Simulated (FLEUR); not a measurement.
## A series of single points on CdS

System: CdS (F-43m, 2 atoms in the cell).
Method: Kohn-Sham DFT of a periodic cell, r2SCAN, all-electron, no spin polarisation (FLEUR MaX-R8.1 (later development tree)).

The 5 runs differ only in the geometry, by an even scaling of the cell at fixed fractional positions. The structure derives from an entry of the Crystallography Open Database.

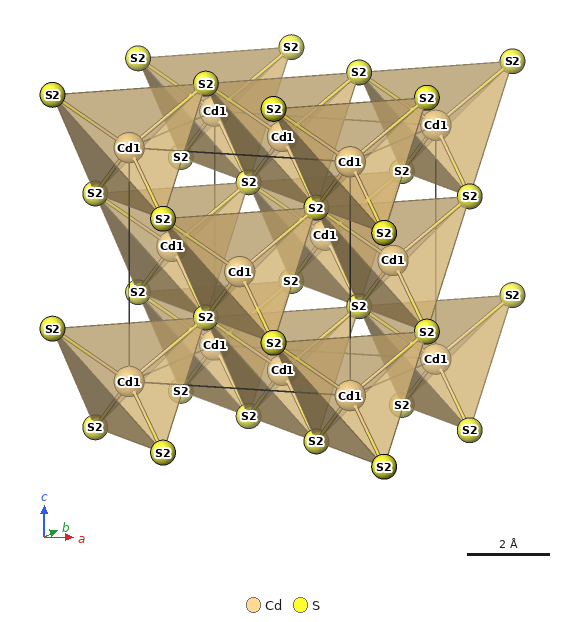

Figure 1. The structure of run 3 (polyhedral view of the cell 4 times as large as that of the calculation, set on its symmetry axes, seen slightly off an axis; polyhedra are completed across the faces of the cell; atoms are numbered from 1 in the order of the input).

### Input of run 3
```
<?xml version="1.0" encoding="UTF-8" standalone="no"?>
<fleurInput fleurInputVersion="0.39">
   <comment>
      CdS                                                                                                 
   </comment>
   <calculationSetup>
      <cutoffs Kmax="5.33" Gmax="16.5" GmaxXC="16.5" numbands="0"/>
      <scfLoop itmax="60" minDistance="0.00001" maxIterBroyd="15" imix="Anderson" alpha="0.05" precondParam="0.0" spinf="2.0" sdNocoIR="T"/>
      <coreElectrons ctail="F" frcor="F" kcrel="0" coretail_lmax="0"/>
      <xcFunctional name="LibXC" relativisticCorrections="F">
         <LibXCName exchange="mgga_x_r2scan" correlation="mgga_c_r2scan"/>
         <AuxGGA exchange="117" correlation="130"/>
      </xcFunctional>
      <magnetism jspins="1"/>
      <soc l_soc="F" theta="0.0" phi="0.0" spav="F"/>
      <expertModes spex="0" secvar="F"/>
      <geometryOptimization l_f="F" forcealpha="1.0" forcemix="BFGS" epsdisp="0.00001" epsforce="0.00001"/>
      <ldaU l_linMix="F" mixParam="0.05" spinf="1.0"/>
   </calculationSetup>
   <cell>
      <bzIntegration valenceElectrons="26.0" mode="hist" fermiSmearingEnergy="0.00183747">
         <kPointListSelection listName="default-1"/>
         <!-- k-points included here -->
         <xi:include xmlns:xi="http://www.w3.org/2001/XInclude" href="kpts.xml"> </xi:include>
      </bzIntegration>
      <!-- symmetry operations included here -->
      <xi:include xmlns:xi="http://www.w3.org/2001/XInclude" href="sym.xml"> </xi:include>
      <bulkLattice scale="1.0000000000">
         <bravaisMatrix>
            <row-1>    0.0000000000000000     5.5113862423958997     5.5113862423958997</row-1>
            <row-2>    5.5113862423958997     0.0000000000000000     5.5113862423958997</row-2>
            <row-3>    5.5113862423958997     5.5113862423958997     0.0000000000000000</row-3>
         </bravaisMatrix>
      </bulkLattice>
   </cell>
   <atomSpecies>
      <species name="Cadmium (Cd)" element="Cd" atomicNumber="48">
         <mtSphere radius="2.45" gridPoints="837" logIncrement="0.015"/>
         <atomicCutoffs lmax="10" lnonsphr="8"/>
         <electronConfig flipSpins="F">
            <coreConfig>(1s1/2) (2s1/2) (2p1/2) (2p3/2) (3s1/2) (3p1/2) (3p3/2) (3d3/2) (3d5/2)</coreConfig>
            <valenceConfig>(4s1/2) (4p1/2) (4p3/2) (5s1/2) (4d3/2) (4d5/2)</valenceConfig>
         </electronConfig>
         <energyParameters s="5" p="5" d="4" f="4"/>
         <lo type="SCLO" l="0" n="4" eDeriv="0"/>
         <lo type="SCLO" l="1" n="4" eDeriv="0"/>
         <lo type="SCLO" l="1" n="4" eDeriv="1"/>
         <lo type="SCLO" l="2" n="4" eDeriv="2"/>
         <lo type="SCLO" l="3" n="4" eDeriv="2"/>
      </species>
      <species name="Sulfur (S)" element="S" atomicNumber="16">
         <mtSphere radius="1.84" gridPoints="625" logIncrement="0.018"/>
         <atomicCutoffs lmax="8" lnonsphr="6"/>
         <electronConfig flipSpins="F">
            <coreConfig>(1s1/2) (2s1/2) (2p1/2) (2p3/2)</coreConfig>
            <valenceConfig>(3s1/2) (3p1/2) (3p3/2)</valenceConfig>
            <stateOccupation state="(3p1/2)" spinUp="0.666667" spinDown="0.666667"/>
            <stateOccupation state="(3p3/2)" spinUp="1.333333" spinDown="1.333333"/>
         </electronConfig>
         <energyParameters s="3" p="3" d="3" f="4"/>
         <lo type="SCLO" l="0" n="3" eDeriv="2"/>
         <lo type="SCLO" l="1" n="3" eDeriv="2"/>
         <lo type="SCLO" l="2" n="3" eDeriv="2"/>
         <lo type="SCLO" l="3" n="4" eDeriv="2"/>
      </species>
   </atomSpecies>
   <atomGroups>
      <atomGroup species="Cadmium (Cd)">
         <relPos label="                   1">.0000000000 .0000000000 .0000000000</relPos>
         <force calculate="T" relaxXYZ="TTT"/>
      </atomGroup>
      <atomGroup species="Sulfur (S)">
         <relPos label="                   2">-1.000/4.000 -1.000/4.000 -1.000/4.000</relPos>
         <force calculate="T" relaxXYZ="TTT"/>
      </atomGroup>
   </atomGroups>
   <output dos="F" band="F" slice="F">
      <checks vchk="F" cdinf="F"/>
      <bandDOS minEnergy="-.5*Htr" maxEnergy="0.5*Htr" sigma="0.015" storeEVData="T"/>
      <vacuumDOS vacdos="F" integ="F" star="F" nstars="0" locx1="0.0" locy1="0.0" locx2="0.0" locy2="0.0" nstm="0" tworkf="0.0"/>
      <unfoldingBand unfoldBand="F" supercellX="1" supercellY="1" supercellZ="1"/>
      <plotting iplot="0" polar="F">
         <plot TwoD="T" vec1="  1.0  0.0  0.0" vec2="  0.0  1.0  0.0" vec3="  0.0  0.0  1.0" zero="  0.0  0.0  0.0" file="plot"/>
      </plotting>
      <chargeDensitySlicing numkpt="0" minEigenval="0.0" maxEigenval="0.0" nnne="0" pallst="F"/>
      <specialOutput eonly="F"/>
      <moessbauerParams electricFieldGradient="T" isomerShift="T" coreHyperfine="T" valenceHyperfine="T"/>
      <magneticCircularDichroism mcd="F" energyLo="-10.0" energyUp="0.0"/>
   </output>
  <!-- We include the file relax.xml here to enable relaxations (see documentation) -->
  <xi:include xmlns:xi="http://www.w3.org/2001/XInclude" href="relax.xml"> <xi:fallback/> </xi:include>
</fleurInput>
```

Command:
```bash
inpgen -f crystal.txt -profile fastHighL; fleur_MPI
```

Run 2 has the same physical settings and fractional positions; its lattice vectors (Å) are:
```
   0.000000    2.877083    2.877083
   2.877083    0.000000    2.877083
   2.877083    2.877083    0.000000
```

### Results, with one run withheld

```csv
run,volume per atom (Å³),"free energy per atom, from the lowest run given (meV)",gap on the mesh (eV)
1,23.319,36.63,1.74
2,23.815,?,?
3,24.808,1.38,1.59
4,25.800,0.00,1.49
5,26.296,5.06,1.45
```

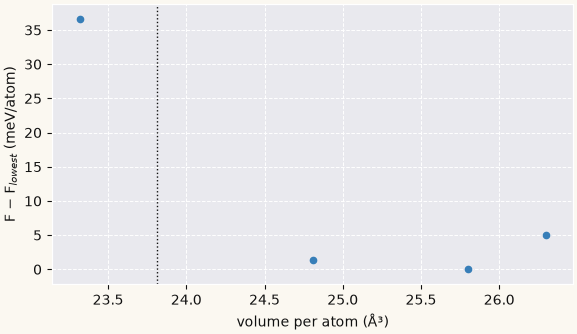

Figure 2. Free energy per atom of the runs given; the dotted line marks run 2.

What should run 2 give?

A quadratic polynomial in V^(−2/3) (the Birch–Murnaghan form), fitted to the 4 runs given, misses them by at most 0.11 meV per atom. With x = V^(−2/3) − 0.11692 Å⁻², it reads F = −0.23178 + 1870.3 x + 8.4319e+05 x² (meV per atom). At run 2 it gives 19.80 meV per atom, and the run itself gives 19.99. The fit has its minimum at 25.373 Å³ per atom, where V d²F/dV² gives 63.5 GPa: the bulk modulus at this level, since symmetry fixes the shape and the positions. The gap on the mesh goes, without turning, from 1.74 eV in run 1 to 1.45 eV in run 5; run 2 has 1.69 eV. These are gaps of this functional on this mesh, which can miss the band edges; they aren't the measured gap.

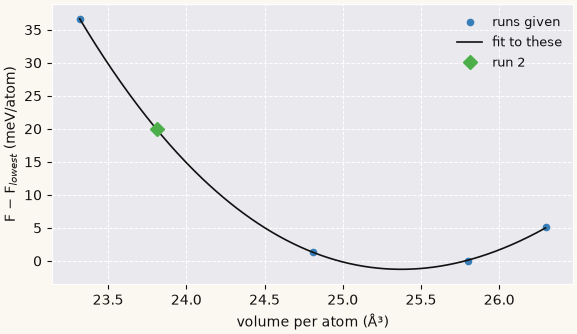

Figure 3. The fit and the withheld run.

### End of the output (run 2)
```
[...]
The functional 'Perdew, Burke & Ernzerhof' is a correlation functional, it belongs to the 'GGA' family and is defined in the reference(s):
[1] J. P. Perdew, K. Burke, and M. Ernzerhof.,  Phys. Rev. Lett. 77, 3865 (1996)
[2] J. P. Perdew, K. Burke, and M. Ernzerhof.,  Phys. Rev. Lett. 78, 1396 (1997)
 Using same functional for VXC and EXC

 Iteration:    17   Distance:       0.00012844 me/bohr^3
The functional 'Hammer, Hansen, and Norskov' is an exchange functional, it belongs to the 'GGA' family and is defined in the reference(s):
[1] B. Hammer, L. B. Hansen, and J. K. Nørskov.,  Phys. Rev. B 59, 7413 (1999)
The functional 'Perdew, Burke & Ernzerhof' is a correlation functional, it belongs to the 'GGA' family and is defined in the reference(s):
[1] J. P. Perdew, K. Burke, and M. Ernzerhof.,  Phys. Rev. Lett. 77, 3865 (1996)
[2] J. P. Perdew, K. Burke, and M. Ernzerhof.,  Phys. Rev. Lett. 78, 1396 (1997)
 Using same functional for VXC and EXC

 Iteration:    18   Distance:       0.00006064 me/bohr^3
The functional 'Hammer, Hansen, and Norskov' is an exchange functional, it belongs to the 'GGA' family and is defined in the reference(s):
[1] B. Hammer, L. B. Hansen, and J. K. Nørskov.,  Phys. Rev. B 59, 7413 (1999)
The functional 'Perdew, Burke & Ernzerhof' is a correlation functional, it belongs to the 'GGA' family and is defined in the reference(s):
[1] J. P. Perdew, K. Burke, and M. Ernzerhof.,  Phys. Rev. Lett. 77, 3865 (1996)
[2] J. P. Perdew, K. Burke, and M. Ernzerhof.,  Phys. Rev. Lett. 78, 1396 (1997)
 Using same functional for VXC and EXC

 Iteration:    19   Distance:       0.00001066 me/bohr^3
The functional 'Hammer, Hansen, and Norskov' is an exchange functional, it belongs to the 'GGA' family and is defined in the reference(s):
[1] B. Hammer, L. B. Hansen, and J. K. Nørskov.,  Phys. Rev. B 59, 7413 (1999)
The functional 'Perdew, Burke & Ernzerhof' is a correlation functional, it belongs to the 'GGA' family and is defined in the reference(s):
[1] J. P. Perdew, K. Burke, and M. Ernzerhof.,  Phys. Rev. Lett. 77, 3865 (1996)
[2] J. P. Perdew, K. Burke, and M. Ernzerhof.,  Phys. Rev. Lett. 78, 1396 (1997)
 Using same functional for VXC and EXC

 Iteration:    20   Distance:       0.00000242 me/bohr^3

 ********************************************************************
 Run finished successfully
 Stop message:
   all done
 ********************************************************************
```

Timing: 5 timed runs behind this (r2SCAN equation of state; inputs of 2 atoms) needed 3.9 to 5.4 min of wall time each (median 4.6 min), on one thread of Intel Xeon 6975P-C (Granite Rapids). The hosts were shared with other jobs, which can slow a run.
